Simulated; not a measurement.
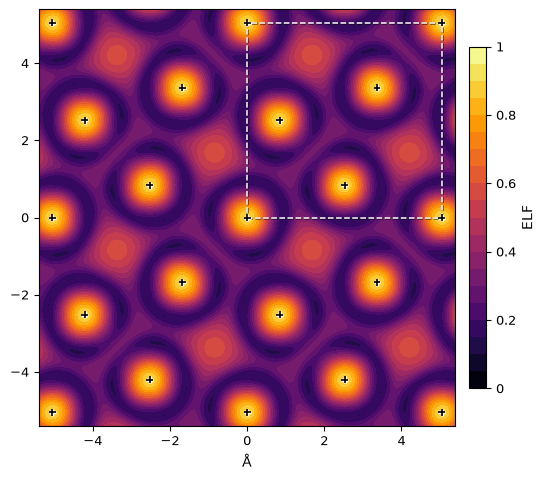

The ELF on a plane through atoms (crosses mark nuclei in the plane).

These are results of an electronic-structure code, DFT PBE, scalar-relativistic, plane waves, PAW, not measurements.

Candidates:
A. BaMgBO₃F, a = 9.02 Å, b = 9.02 Å, c = 4.01 Å, α = 90.00°, β = 90.00°, γ = 120.00°. Space group P-62m; a generated structure, not necessarily the stable one.
B. Fe₂B, a = 5.05 Å, b = 5.05 Å, c = 4.23 Å, α = 90.00°, β = 90.00°, γ = 90.00°. Space group I4/mcm; spin-polarised.

### Which candidate gave the map?

Candidate B: Fe₂B on the (001) plane of the conventional cell, which holds Fe. Fe–Fe (2.38 Å): the ELF is about 0.30 at the midpoint.

Time and hardware: of two timed runs behind this (PBE cell relaxation), the shorter needed 37 s of wall time and the longer 88 s, on 4 threads of Arm Neoverse V1 or Intel Xeon Platinum 8488C (Sapphire Rapids). Shared hosts; development build.
